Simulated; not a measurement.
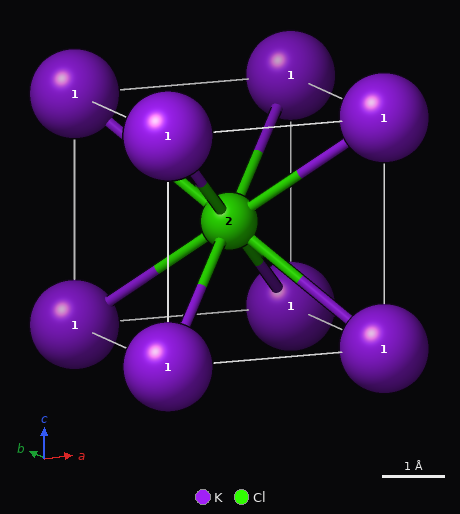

Reference structure: a symmetric starting cell of KCl. A ball-and-stick model of the cell of the calculation, seen slightly off an axis.

These are results of an electronic-structure code, DFT PBE, scalar-relativistic, plane waves, PAW, not measurements. Set-up: plane-wave cutoff 420 eV; k-point mesh 6 × 6 × 6; occupations gaussian; smearing width 0.02 eV; no spin polarisation.

Change: All lengths are scaled by +1.1 % (volume +3.4 %), the atoms keeping their fractional coordinates. No relaxation follows. The starting cell wasn't computed here and needn't be at equilibrium, so the pressure needn't be due to the change alone.

What does the calculation give for the changed structure?

The pressure is −0.6 GPa (not all of it need come from the change, since the unchanged cell can be under pressure at this level too). All forces vanish by symmetry. Some distances before and after: Cl–K 3.325 → 3.362 Å. The space group stays Pm-3m (No. 221).

Run time: the PBE single point behind this (2 atoms in its input) needed 1.2 s of wall time on one thread (processor not recorded). The program was a development build.
